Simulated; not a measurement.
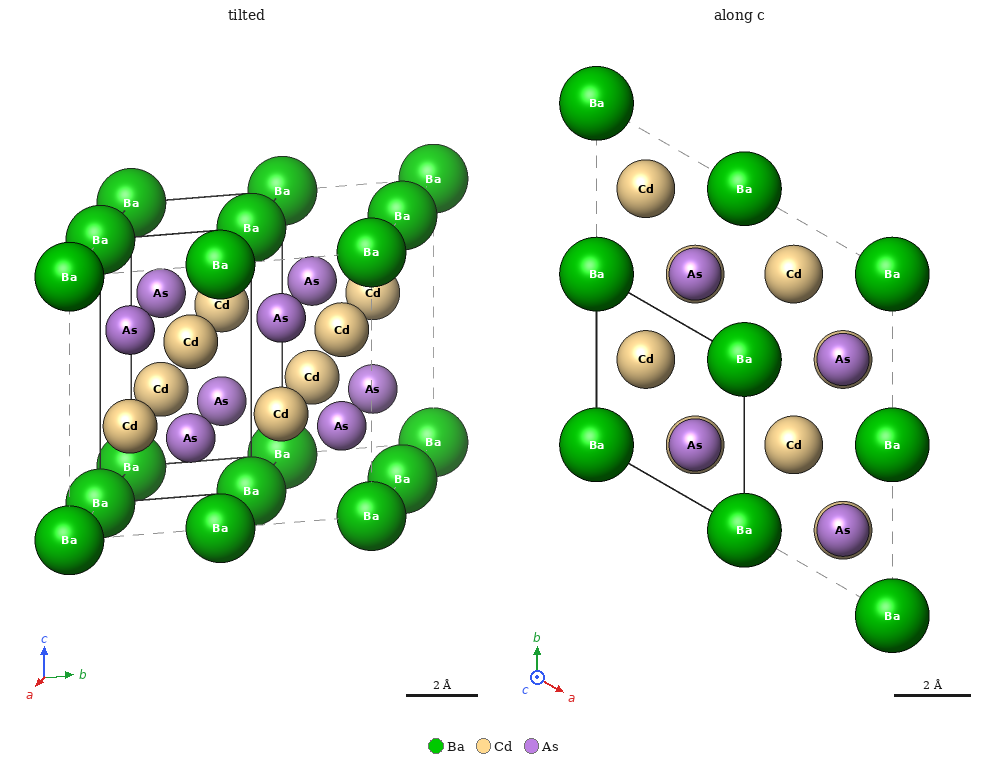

Spheres-only representation of a periodic structure, projected slightly off an axis and along the c axis. A 2×2×1 array of cells is drawn; the conventional unit cell has the solid edges.

Explain the picture.

Its composition is BaCd₂As₂. The atoms follow space group P-3m1 (No. 164); the Bravais lattice is primitive hexagonal. This arrangement goes by the name CaAl₂Si₂ type. In the cell are 1 Ba, 2 Cd, 2 As, which makes 1 formula unit. Each Ba atom is coordinated by six As in an octahedral arrangement at about 3.3 Å. Around each Cd lie four As in a tetrahedral arrangement at about 2.8 Å. Each As atom has four Cd and three Ba (about 2.8 Å to Cd, 3.3 Å to Ba) around it.

Origin of the cell: a structure listed in the Materials Project. Earlier steps of the study, as a rule a relaxation of our own, may have changed the cell and positions, so they can lie some per cent off the listed ones. It was run through an electronic-structure code as a DFT input.

Time and hardware: the HSE06 single point behind this (5 atoms in its input) needed 1.9 min on 4 threads of Arm Neoverse V1, with a peak memory of 3.2 GiB. The host was shared with other jobs. The program was a development build.
